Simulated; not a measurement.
**Pa: a failed or faulty run and its cure**

System: Pa (I4/mmm, 1 atom in the cell).
Method of run 1: DFT, PBE, plane waves, norm-conserving potentials, spin-orbit coupling.

The structure derives from an entry of the Crystallography Open Database. Text and figures count atoms from 1; the logs count them from 0 in places.

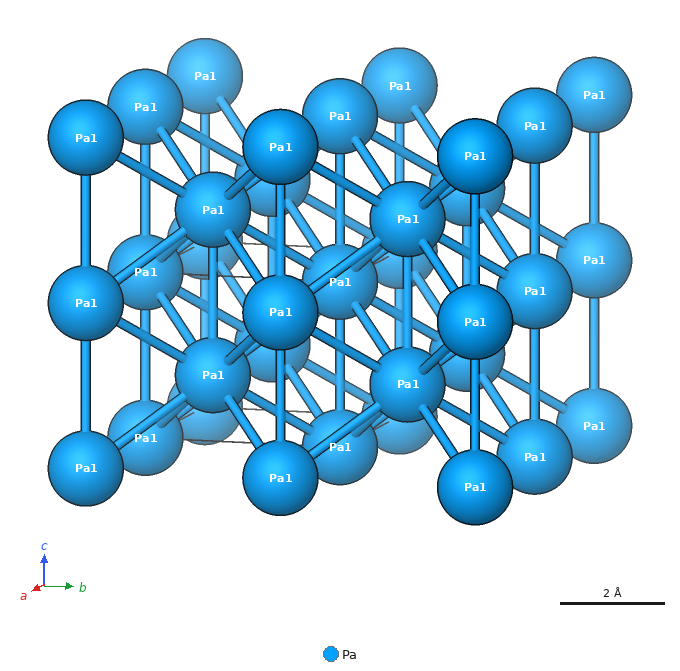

Fig. 1: The structure as given in the input (ball-and-stick view of the cell 2 times as large as that of the calculation, set on its symmetry axes, repeated 2 × 2 × 2, seen slightly off an axis; atoms are numbered from 1 in the order of the input).

## The input, run 1
```yaml
crystal:
  lattice:
    - [-1.968555, 1.968555, 1.62081]
    - [1.968555, -1.968555, 1.62081]
    - [1.968555, 1.968555, -1.62081]
  atoms:
    - { symbol: Pa, position: [0.0, 0.0, 0.0] }
  symmetry: { tolerance: 0.0003 }
kpoints:
  mp_grid: { grid: [7, 7, 7], shift: [0, 0, 0] }
magnetization:
  spin_polarized: true
  spin_orbit: true
scf:
  occupations: { method: fermi_dirac }
  max_iter: 75
hamiltonian:
  pseudopotentials: { kind: nc }
  xc: pbe
basis:
  ecutwfc: 420
output:
  forces: true
  stress: true
  eigenvalues: true
```

Launched with:
```bash
dft run input.yaml --threads 1 --pin off --max-ram 2560MiB --backend cpu --events-out ev --progress --plain --runs-dir out
```

Hardware: 1 thread of Arm Neoverse V1, 24 GiB of memory available, shared host.

## Output (run 1)
```
Error: 2 input errors — fix all and re-run
  1. inconsistent input (magnetization.spin_orbit, magnetization.noncollinear): true requires noncollinear: true — spin–orbit coupling acts on 2-spinor wavefunctions; set both flags
  2. inconsistent input (magnetization.spin_orbit, hamiltonian.pseudopotentials.kind): true requires a fully-relativistic hamiltonian.pseudopotentials.kind (nc_fr or paw_fr), or kind: all_electron without datasets and paw, which then solves Dirac's equation on LAPW. paw_fr resolves this project's PAW files (source: dft) by j as it reads them
```

### Diagnose this run and give a change of the input that cures it.

This input holds a deliberate fault: spin-orbit coupling on scalar files (`magnetization` and `hamiltonian.pseudopotentials`). The program refused the input: “2 input errors — fix all and re-run 1. inconsistent input (magnetization.spin_orbit, magnetization.noncollinear): true requires noncollinear: true — spin–orbit coupling acts on 2-spinor wavefunctions; set both flags 2 …”

A run of the same system that converges differs from this input as follows (lines with − go, lines with + come):
```diff
-  spin_polarized: true
-  spin_orbit: true
+  spin_polarized: false
-  max_iter: 75
-  pseudopotentials: { kind: nc }
+  pseudopotentials: { kind: paw }
```

## Output, shortened to warnings, some set-up lines, iterations and results (run 2)
```
Basis set: ecut = 420 eV, 513 PW (Γ), exchange–correlation on 48×48×48 points (8 copies of the dense FFT grid, shifted against one another)
Symmetry: 16 space group operations
k-points: 40 of 343
Initial density: superposition of atomic densities (neutral atoms: chi_scale 0, normalization atom), corrected by the library's trained network
[...]
SCF iter   1: F=—  HF=-13647.862332 eV  |F-HF|=—  |Δ(HF+E_count)|=         —  Δρ=1.08e-2  dr2=1.08e-2  ethr=1.77e-3  ⟨swp⟩=5.8  Hψ=3676  notcnv=0
SCF iter   2: F=—  HF=-13647.865037 eV  |F-HF|=—  |Δ(HF+E_count)|=   2.70e-3  Δρ=6.05e-3  dr2=3.08e-3  ethr=8.29e-5  ⟨swp⟩=1.0  Hψ=960  notcnv=0
SCF iter   3: F=—  HF=-13647.866794 eV  |F-HF|=—  |Δ(HF+E_count)|=   1.76e-3  Δρ=6.57e-4  dr2=6.86e-5  ethr=2.37e-5  ⟨swp⟩=1.6  Hψ=716  notcnv=0
SCF iter   4: F=—  HF=-13647.866790 eV  |F-HF|=—  |Δ(HF+E_count)|=   4.64e-6  Δρ=1.11e-4  dr2=2.03e-6  ethr=5.27e-7  ⟨swp⟩=2.2  Hψ=874  notcnv=0
SCF iter   5: F=-13647.866790 eV  HF=-13647.866790 eV  |F-HF|=1.46e-8  |Δ(HF+E_count)|=   3.81e-8  Δρ=1.45e-5  dr2=2.61e-8  ethr=1.56e-8  ⟨swp⟩=2.1  Hψ=824  notcnv=0
SCF iter   6: F=-13647.866790 eV  HF=-13647.866790 eV  |F-HF|=1.58e-10  |Δ(HF+E_count)|=   1.93e-8  Δρ=1.35e-6  dr2=1.91e-10  ethr=2.01e-10  ⟨swp⟩=2.0  Hψ=2001  notcnv=0
SCF 1 converged in 6 iterations: F = -13647.866790 eV  dr2 = 1.91e-10
SCF converged after 6 iterations
Free energy (F): -13647.866790 eV
Harris-Foulkes:  -13647.866790 eV  (|F-HF|=1.58e-10)
Internal energy: -13647.782876 eV  (E = F + TS)
E sigma→0 (E₀):  -13647.824833 eV
Entropy (-TS):   -0.083914 eV (-83.914 meV/atom)
Fermi energy:    20.000505 eV
--- Per-component energies (eV) ---
  E_band       = 60.555374
  E_kinetic    = 251.218117
  E_local      = -289.019089  (includes V_loc(G=0)·N_el)
  E_nonlocal   = 190.556406
  E_hartree    = 94.355258
  E_xc         = -236.189208
  E_vxc        = -180.000918  (∫ρ·V_xc dr)
  E_paw        = -12460.562484  (= ΣΔE_a)
  E_vpaw       = -100.909512  (= ΣTr[D̂ρ^β])
  E_aug_tail   = 0.000004  (compensation charges beyond the density's cutoff)
  E_ewald      = -1198.141881
  E_smearing   = -0.083914  (= −TS)
  E_closure    = -0.000000  (closes the sum)
  Σ components = -13647.866790   (vs F -13647.866790, Δ=0.00e0)
--- Forces (eV/Å), atoms counted from 1 ---
  atom   1  Pa     0.00000000     0.00000000     0.00000000
  max |Σ_I F_I| component: 9.86e-32 eV/Å
--- Stress (GPa, compression-positive) ---
       -1.372697      -0.000000       0.000000
       -0.000000      -1.372697       0.000000
       -0.000000       0.000000      -4.513101
  P = ⅓ Tr σ = -2.4195 GPa (-24.195 kbar)
```

## The two runs side by side

```tsv
quantity	run 1	run 2
outcome	refused	converged
free energy per atom (eV)	–	−13647.8668
pressure (GPa)	–	−2.42
volume per atom (Å³)	–	25.12
largest force (eV/Å)	–	0.000
SCF iterations	–	6
irreducible k-points	–	40
plane waves at Γ	–	513
```

Notes on run 2: Spin–orbit coupling is left out, which matters for Pa.
